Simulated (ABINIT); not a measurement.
# MoS₂: single-point calculation

The run: single-point calculation of MoS₂ (P-6m2, 3 atoms in the cell). Method and program: Kohn-Sham DFT of a periodic cell, LDA, PseudoDojo NC SR LDA v0.4.1 standard, no spin polarisation (ABINIT 10.8.3).

The structure derives from a Materials Project entry.

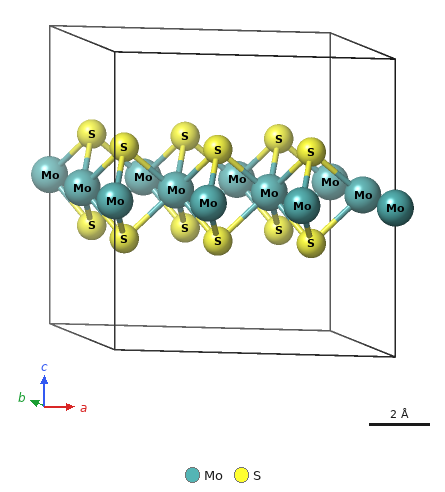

Figure 1. The structure as given in the input (ball-and-stick view of the 3 × 2 repeat of the cell, with the vacuum cut short, seen slightly off an axis). An atom can appear more than once, as a periodic image. Near neighbours in the periodic cell (some may lie outside the picture): Mo has 6 S at 2.41 Å; S has 3 Mo at 2.41 Å.

Results in brief

```tsv
quantity	value
outcome	converged
space group (tolerance 0.01 Å)	P-6m2 (187)
electrons treated	26
free energy	−2519.4970 eV
Fermi energy	−0.443 eV
gap on the k-point mesh	1.77 eV
pressure	−2.10 GPa
largest force (length of the vector)	0.385 eV/Å
hardware	1 thread of Arm Neoverse V1, 112 GiB of memory available, shared host
wall time	4.6 min
peak memory	0.16 GiB
```

Input file
```
pp_dirpath "./"
pseudos "Mo.upf, S.upf"

acell 3*1.0 Angstrom
rprim
     3.1841260822     0.0000000000     0.0000000000
    -1.5920630411     2.7575340760     0.0000000000
     0.0000000000     0.0000000000    17.3345999500
ntypat 2
znucl 42 16
natom 3
typat 1 2 2
xred
     0.0000000000     0.0000000000     0.0000000000
     0.3333333333     0.6666666667     0.9105070200
     0.3333333333     0.6666666667     0.0894929800

ecut 35.0

kptopt 1
ngkpt 8 8 2
nshiftk 1
shiftk 0.0 0.0 0.0

ixc 7

nband 17
occopt 3
tsmear 0.00183747

nstep 100
tolvrs 1.0e-10

iomode 3
prtwf 0
prteig 0
prtebands 0
enunit 1
prtden 1
prtvha 1
prtvclmb 1
prtpot 1
prtelf 1
```

Launched with:
```bash
abinit run.abi > log 2>&1
```

Output
```
.Version 10.8.3 of ABINIT
 Symmetries : space group P-6 m 2 (#187); Bravais hP (primitive hexag.)
================================================================================
 Values of the parameters that define the memory need of the present run
     intxc =       0    ionmov =       0      iscf =       7    lmnmax =       6
     lnmax =       6     mgfft =     180  mpssoang =       3    mqgrid =    8724
     natom =       3  nloc_mem =       1    nspden =       1   nspinor =       1
    nsppol =       1      nsym =      12    n1xccc =    2501    ntypat =       2
    occopt =       3   xclevel =       1
       mpw =       10196          nfft =      233280          nkpt =          20
================================================================================
================================================================================

--------------------------------------------------------------------------------
------------- Echo of variables that govern the present computation ------------
--------------------------------------------------------------------------------
 -outvars: echo values of preprocessed input variables --------
            acell      1.8897261259E+00  1.8897261259E+00  1.8897261259E+00 Bohr
              amu      9.59400000E+01  3.20660000E+01
             ecut      3.50000000E+01 Hartree
           enunit           1
              ixc           7
         kptrlatt        8    0    0      0    8    0      0    0    2
          kptrlen      4.81370100E+01
            natom           3
            nband          17
            ngfft          36      36     180
             nkpt          20
            nstep         100
             nsym          12
           ntypat           2
           occopt           3
        prtebands           0
           prteig           0
           prtelf           1
           prtpot           1
         prtvclmb           1
           prtvha           1
            prtwf           0
            rprim      3.1841260822E+00  0.0000000000E+00  0.0000000000E+00
                      -1.5920630411E+00  2.7575340760E+00  0.0000000000E+00
                       0.0000000000E+00  0.0000000000E+00  1.7334599950E+01
          spgroup         187
           tolvrs      1.00000000E-10
           tsmear      1.83747000E-03 Hartree
            typat      1  2  2
           xangst      0.0000000000E+00  0.0000000000E+00  0.0000000000E+00
                       9.7749758038E-17  1.8383560507E+00  1.5783274943E+01
                       9.7749758038E-17  1.8383560507E+00  1.5513250066E+00
            xcart      0.0000000000E+00  0.0000000000E+00  0.0000000000E+00
                       1.8472027157E-16  3.4739894577E+00  2.9826067013E+01
                       1.8472027157E-16  3.4739894577E+00  2.9315793948E+00
             xred      0.0000000000E+00  0.0000000000E+00  0.0000000000E+00
                       3.3333333333E-01  6.6666666667E-01  9.1050702000E-01
                       3.3333333333E-01  6.6666666667E-01  8.9492980000E-02
            znucl       42.00000   16.00000

================================================================================

 chkinp: Checking input parameters for consistency.

================================================================================
== DATASET  1 ==================================================================

--- !DatasetInfo
iteration_state: {dtset: 1, }
dimensions: {natom: 3, nkpt: 20, mband: 17, nsppol: 1, nspinor: 1, nspden: 1, mpw: 10196, }
cutoff_energies: {ecut:  35.0, pawecutdg:  -1.0, }
electrons: {nelect:   2.60000000E+01, charge:   0.00000000E+00, occopt:   3.00000000E+00, tsmear:   1.83747000E-03, }
meta: {optdriver: 0, ionmov: 0, optcell: 0, iscf: 7, paral_kgb: 0, }
...

 Exchange-correlation functional for the present dataset will be:
  LDA: Perdew-Wang 92 LSD fit to Ceperley-Alder data - ixc=7
  J.P.Perdew and Y.Wang, PRB 45, 13244 (1992)

 Real(R)+Recip(G) space primitive vectors, cartesian coordinates (Bohr,Bohr^-1):
 R(1)=  6.0171262  0.0000000  0.0000000  G(1)=  0.1661923  0.0959512  0.0000000
 R(2)= -3.0085631  5.2109842  0.0000000  G(2)=  0.0000000  0.1919023  0.0000000
 R(3)=  0.0000000  0.0000000 32.7576464  G(3)=  0.0000000  0.0000000  0.0305272
 Unit cell volume ucvol=  1.0271209E+03 bohr^3
 Angles (23,13,12)=  9.00000000E+01  9.00000000E+01  1.20000000E+02 degrees

 getcut: wavevector=  0.0000  0.0000  0.0000  ngfft=  36  36 180
         ecut(hartree)=     35.000   => boxcut(ratio)=   2.06329

--- Pseudopotential description ------------------------------------------------
- pspini: atom type   1  psp file is ./Mo.upf
12 -1012 2 -1 1602                            pspcod,pspxc,lmax,lloc,mmax
     nproj     2     2     2

- pspini: atom type   2  psp file is ./S.upf
12 -1012 2 -1 1132                            pspcod,pspxc,lmax,lloc,mmax
     nproj     2     2     2

   8.62314590E+02                                ecore*ucvol(ha*bohr**3)
--------------------------------------------------------------------------------

================================================================================

--- !BeginCycle
iteration_state: {dtset: 1, }
solver: {iscf: 7, nstep: 100, nline: 4, wfoptalg: 0, }
tolerances: {tolvrs: 1.00E-10, }
...

     iter   Etot(hartree)      deltaE(h)  residm     vres2
 ETOT  1  -92.246866134217    -9.225E+01 5.763E-02 2.648E+03
 ETOT  2  -90.672649982722     1.574E+00 7.389E-02 3.391E+04
 ETOT  3  -92.587167491748    -1.915E+00 1.319E-02 1.046E+02
 ETOT  4  -92.589083812388    -1.916E-03 8.930E-04 9.711E+01
 ETOT  5  -92.589505166762    -4.214E-04 3.220E-05 5.792E+01
 ETOT  6  -92.589631011476    -1.258E-04 6.472E-06 4.506E+01
 ETOT  7  -92.589774415221    -1.434E-04 1.393E-06 2.150E+01
 ETOT  8  -92.589798692362    -2.428E-05 2.571E-07 1.176E+01
 ETOT  9  -92.589801115717    -2.423E-06 6.279E-08 8.165E+00
 ETOT 10  -92.589802986913    -1.871E-06 1.667E-08 4.432E+00
 ETOT 11  -92.589804785051    -1.798E-06 1.292E-08 2.132E+00
 ETOT 12  -92.589804695034     9.002E-08 1.303E-08 8.243E-01
 ETOT 13  -92.589805769891    -1.075E-06 1.301E-08 3.310E-02
 ETOT 14  -92.589805771169    -1.278E-09 1.585E-09 3.109E-03
 ETOT 15  -92.589805802881    -3.171E-08 5.902E-10 1.805E-04
 ETOT 16  -92.589805811201    -8.320E-09 7.175E-11 2.217E-06
 ETOT 17  -92.589805811276    -7.549E-11 9.070E-12 3.114E-06
 ETOT 18  -92.589805811298    -2.169E-11 5.174E-13 1.212E-06
 ETOT 19  -92.589805811244     5.396E-11 1.483E-13 1.056E-06
 ETOT 20  -92.589805811276    -3.156E-11 2.884E-14 3.068E-07
 ETOT 21  -92.589805811274     2.018E-12 1.123E-14 1.010E-07
 ETOT 22  -92.589805811242     3.152E-11 3.013E-15 1.266E-08
 ETOT 23  -92.589805811245    -3.283E-12 4.840E-16 5.137E-09
 ETOT 24  -92.589805811235     1.081E-11 1.815E-16 1.824E-09
 ETOT 25  -92.589805811247    -1.229E-11 4.679E-17 1.851E-10
 ETOT 26  -92.589805811243     3.709E-12 1.345E-17 3.021E-12

 At SCF step   26       vres2   =  3.02E-12 < tolvrs=  1.00E-10 =>converged.

 Compute ELF
--------------------------------------------------------------------------------

 Compute kinetic energy density

 Compute gradient of the electron density
 Electron Localization Function (ELF) [min:0;max:1]
)     Maximum=    9.5060E-01  at reduced coord.    0.3333    0.6667    0.8611
)     Minimum=    0.0000E+00  at reduced coord.    0.3333    0.6667    0.0889
   Integrated=    1.6562E+02

--------------------------------------------------------------------------------
 End of ELF section

 Cartesian components of stress tensor (hartree/bohr^3)
  sigma(1 1)=  8.41936735E-05  sigma(3 2)=  0.00000000E+00
  sigma(2 2)=  8.41936735E-05  sigma(3 1)=  0.00000000E+00
  sigma(3 3)=  4.60430624E-05  sigma(2 1)=  0.00000000E+00

--- !ResultsGS
iteration_state: {dtset: 1, }
comment   : Summary of ground state results
lattice_vectors:
- [  6.0171262,   0.0000000,   0.0000000, ]
- [ -3.0085631,   5.2109842,   0.0000000, ]
- [  0.0000000,   0.0000000,  32.7576464, ]
lattice_lengths: [   6.01713,    6.01713,   32.75765, ]
lattice_angles: [ 90.000,  90.000, 120.000, ] # degrees, (23, 13, 12)
lattice_volume:   1.0271209E+03
convergence: {deltae:  3.709E-12, res2:  3.021E-12, residm:  1.345E-17, diffor: null, }
etotal    :  -9.25898058E+01
entropy   :   0.00000000E+00
fermie    :  -1.62797681E-02
cartesian_stress_tensor: # hartree/bohr^3
- [  8.41936735E-05,   0.00000000E+00,   0.00000000E+00, ]
- [  0.00000000E+00,   8.41936735E-05,   0.00000000E+00, ]
- [  0.00000000E+00,   0.00000000E+00,   4.60430624E-05, ]
pressure_GPa:  -2.1029E+00
xred      :
- [  0.0000E+00,   0.0000E+00,   0.0000E+00, Mo]
- [  3.3333E-01,   6.6667E-01,   9.1051E-01,  S]
- [  3.3333E-01,   6.6667E-01,   8.9493E-02,  S]
cartesian_forces: # hartree/bohr
- [  4.77330006E-28,   2.75586607E-28,  -0.00000000E+00, ]
- [ -2.38665003E-28,  -1.37793304E-28,   7.48101553E-03, ]
- [ -2.38665003E-28,  -1.37793304E-28,  -7.48101553E-03, ]
force_length_stats: {min:   5.51173214E-28, max:   7.48101553E-03, mean:   4.98734369E-03, }
...

 Integrated electronic density in atomic spheres:
 ------------------------------------------------
 Atom  Sphere_radius  Integrated_density
    1        2.00000         10.50034205
    2        2.00000          3.92292138
    3        2.00000          3.92292138
================================================================================

 ----iterations are completed or convergence reached----

 Mean square residual over all n,k,spin=   96.671E-20; max=  13.453E-18
 reduced coordinates (array xred) for    3 atoms
       0.000000000000      0.000000000000      0.000000000000
       0.333333333333      0.666666666667      0.910507020000
       0.333333333333      0.666666666667      0.089492980000
 rms dE/dt=  1.1552E-01; max dE/dt=  2.4506E-01; dE/dt below (all hartree)
    1      -0.000000000000      0.000000000000      0.000000000000
    2       0.000000000000      0.000000000000     -0.245060461660
    3       0.000000000000      0.000000000000      0.245060461660

 cartesian coordinates (angstrom) at end:
    1      0.00000000000000     0.00000000000000     0.00000000000000
    2      0.00000000000000     1.83835605066667    15.78327494336665
    3      0.00000000000000     1.83835605066667     1.55132500663335

 cartesian forces (hartree/bohr) at end:
    1      0.00000000000000     0.00000000000000    -0.00000000000000
    2     -0.00000000000000    -0.00000000000000     0.00748101553483
    3     -0.00000000000000    -0.00000000000000    -0.00748101553483
 frms,max,avg= 3.5265845E-03 7.4810155E-03   0.000E+00  0.000E+00  0.000E+00 h/b

 cartesian forces (eV/Angstrom) at end:
    1      0.00000000000000     0.00000000000000    -0.00000000000000
    2     -0.00000000000000    -0.00000000000000     0.38468928588422
    3     -0.00000000000000    -0.00000000000000    -0.38468928588422
 frms,max,avg= 1.8134427E-01 3.8468929E-01   0.000E+00  0.000E+00  0.000E+00 e/A
 length scales=  1.889726125908  1.889726125908  1.889726125908 bohr
              =  1.000000000000  1.000000000000  1.000000000000 angstroms
 Fermi (or HOMO) energy (eV) =  -0.44300   Average Vxc (eV)=  -4.55001
 Eigenvalues (   eV  ) for nkpt=  20  k points:
 kpt#   1, nband= 17, wtk=  0.00781, kpt=  0.0000  0.0000  0.0000 (reduced coord)
 -62.04626  -36.25154  -36.03378  -36.03378  -15.38296  -14.02512   -6.95823   -3.99646
  -3.99646   -3.05773   -2.86991   -2.86991   -1.29392    1.43663    1.43663    1.72493
   1.72493
 prteigrs : prtvol=0 or 1, do not print more k-points.

--- !EnergyTerms
iteration_state     : {dtset: 1, }
comment             : Components of total free energy in Hartree
kinetic             :  2.99511746486346E+01
hartree             :  2.25986192957117E+02
xc                  : -1.66007761346326E+01
Ewald energy        :  1.49127291566309E+02
psp_core            :  8.39545357829378E-01
local_psp           : -4.93556373237556E+02
non_local_psp       :  1.16631390311858E+01
internal            : -9.25898058111120E+01
'-kT*entropy'       : -1.31110536722160E-10
total_energy        : -9.25898058112431E+01
total_energy_eV     : -2.51949696837011E+03
band_energy         : -1.67296913021667E+01
...

 Cartesian components of stress tensor (hartree/bohr^3)
  sigma(1 1)=  8.41936735E-05  sigma(3 2)=  0.00000000E+00
  sigma(2 2)=  8.41936735E-05  sigma(3 1)=  0.00000000E+00
  sigma(3 3)=  4.60430624E-05  sigma(2 1)=  0.00000000E+00

-Cartesian components of stress tensor (GPa)         [Pressure= -2.1029E+00 GPa]
- sigma(1 1)=  2.47706340E+00  sigma(3 2)=  0.00000000E+00
- sigma(2 2)=  2.47706340E+00  sigma(3 1)=  0.00000000E+00
- sigma(3 3)=  1.35463366E+00  sigma(2 1)=  0.00000000E+00

== END DATASET(S) ==============================================================
================================================================================

 -outvars: echo values of variables after computation  --------
            acell      1.8897261259E+00  1.8897261259E+00  1.8897261259E+00 Bohr
           etotal     -9.2589805811E+01
            fcart      4.7733000562E-28  2.7558660724E-28 -0.0000000000E+00
                      -2.3866500281E-28 -1.3779330362E-28  7.4810155348E-03
                      -2.3866500281E-28 -1.3779330362E-28 -7.4810155348E-03
            rprim      3.1841260822E+00  0.0000000000E+00  0.0000000000E+00
                      -1.5920630411E+00  2.7575340760E+00  0.0000000000E+00
                       0.0000000000E+00  0.0000000000E+00  1.7334599950E+01
           strten      8.4193673520E-05  8.4193673545E-05  4.6043062353E-05
                       0.0000000000E+00  0.0000000000E+00  0.0000000000E+00
           xangst      0.0000000000E+00  0.0000000000E+00  0.0000000000E+00
                       9.7749758038E-17  1.8383560507E+00  1.5783274943E+01
                       9.7749758038E-17  1.8383560507E+00  1.5513250066E+00
             xred      0.0000000000E+00  0.0000000000E+00  0.0000000000E+00
                       3.3333333333E-01  6.6666666667E-01  9.1050702000E-01
                       3.3333333333E-01  6.6666666667E-01  8.9492980000E-02
 Calculation completed.
```

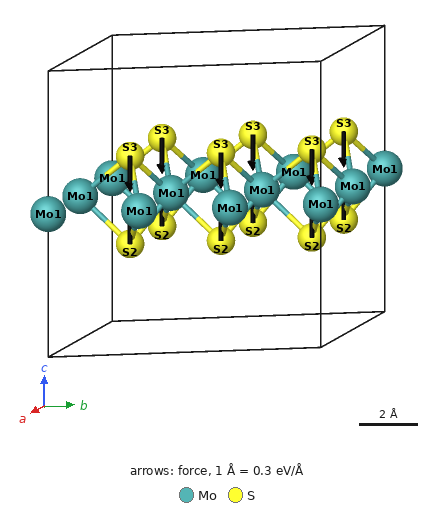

Figure 2. Forces on the atoms as black arrows (ball-and-stick view of the 2 × 3 repeat of the cell, with the vacuum cut short, seen slightly off an axis; atoms are numbered from 1 in the order of the input). The largest act on S2, S3 (0.38 eV/Å). The geometry is not a stationary point of this energy.
